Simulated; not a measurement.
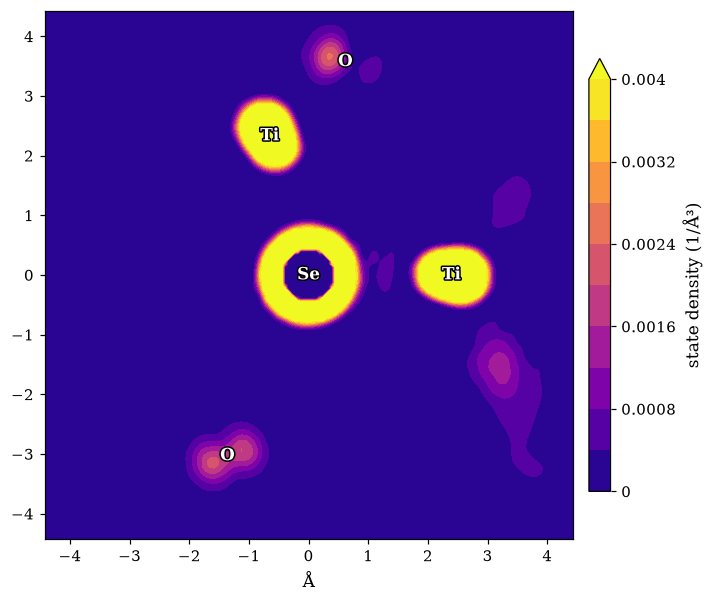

Figure. Se on an oxygen site in TiO2 (54-site supercell, relaxed). Density of the Kohn–Sham states between −1.19 and −1.11 eV from the Fermi level (set midway between the highest filled and lowest empty level), scaled to one electron: a map on a plane through the defect site (centre) and two of its neighbours; periodic copies of the defect may show near the edges.

Host space group P3_121; k mesh 3×3×1, Gaussian smearing of 0.05 eV; spin-polarised. The whole host distorts in the relaxation (its database cell isn't a minimum at this level), so more than the defect changes. The Se atom has relaxed 0.7 Å away from where it was put; distances are from its end position. Periodic copies of the defect are only 9.2 Å apart, so its states may overlap. The defect started at one place with small seeded moments; other sites and spin states weren't tried.

Theory: DFT PBE, scalar-relativistic, plane waves, PAW.

Core electrons are frozen (PAW), so the fields are smoothed inside the atomic spheres.

**Describe this state.**

The summed density of these states is localised: over 95 % of it stands above the even share that like atoms far from the site hold, and about 75 % lies on the three atoms within 2.9 Å of the site, out of 54. The largest shares are on the Se atom at the site (70 %). Shares are sums over atomic cells sized by the Bader volumes. Projected on a minimal set of atomic orbitals, a measure other than the cells, its character is Se 4p (70 %), O 2p (20 %) and Ti 3d (10 %). The window holds 2 spin-orbitals, filled. The perfect supercell's gap on this k mesh is 3.9 eV (semilocal functionals narrow gaps, and a coarse mesh can miss the band edges).

Run times: 5.8 min (state densities), 11 s (perfect supercell) and 3.1 min (neutral defect), on 8 threads of AMD EPYC 7R43 64-Core Processor (Zen 3) (shared host).
